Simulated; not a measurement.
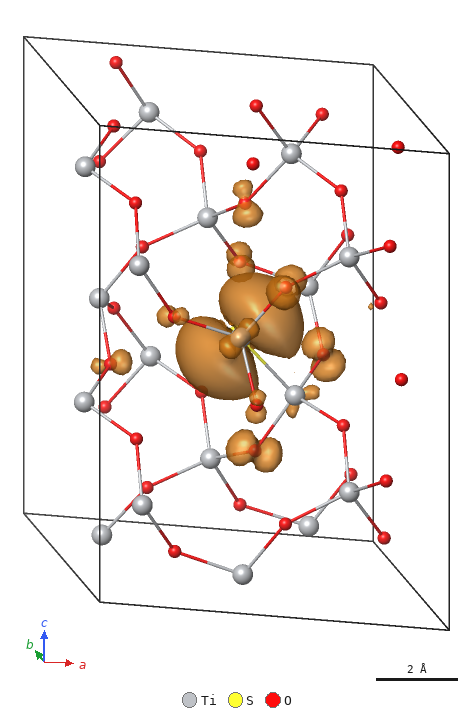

Figure 1: S on an oxygen site in TiO2 (54-site supercell, relaxed). Density of the Kohn–Sham states between −1.37 and −1.29 eV from the Fermi level (set midway between the highest filled and lowest empty level), scaled to one electron: orange surface at 0.015 1/Å³, in the supercell (defect at the centre) seen slightly off an axis.

Host space group P3_121; k mesh 3×3×1, Gaussian smearing of 0.05 eV; spin-polarised. The S atom has relaxed 0.7 Å away from where it was put; distances are from its end position. Periodic copies of the defect are only 9.2 Å apart, so its states may overlap. The defect started at one place with small seeded moments; other sites and spin states weren't tried.

All numbers below come from DFT PBE, scalar-relativistic, plane waves, PAW.

In a PAW calculation such maps are meaningful between the atoms, not at the nuclei.

> Is this a localised defect state, and where does it sit?

The summed density of these states is localised: over 95 % of it stands above the even share that like atoms far from the site hold, and about 75 % lies on the three atoms within 2.7 Å of the site, out of 54. The largest shares are on the S atom at the site (70 %).
Shares are sums over atomic cells sized by the Bader volumes.
Projected on a minimal set of atomic orbitals, a measure other than the cells, its character is S 3p (70 %), O 2p (20 %) and Ti 3d (10 %).
The window holds 2 spin-orbitals, filled.
The perfect supercell's gap on this k mesh is 3.9 eV (semilocal functionals narrow gaps, and a coarse mesh can miss the band edges).

Run times: 4.8 min (state densities), 18 s (perfect supercell) and 3.8 min (neutral defect), on 8 threads of Intel(R) Xeon(R) Platinum 8259CL CPU @ 2.50GHz (Skylake/Cascade Lake), on a shared host.
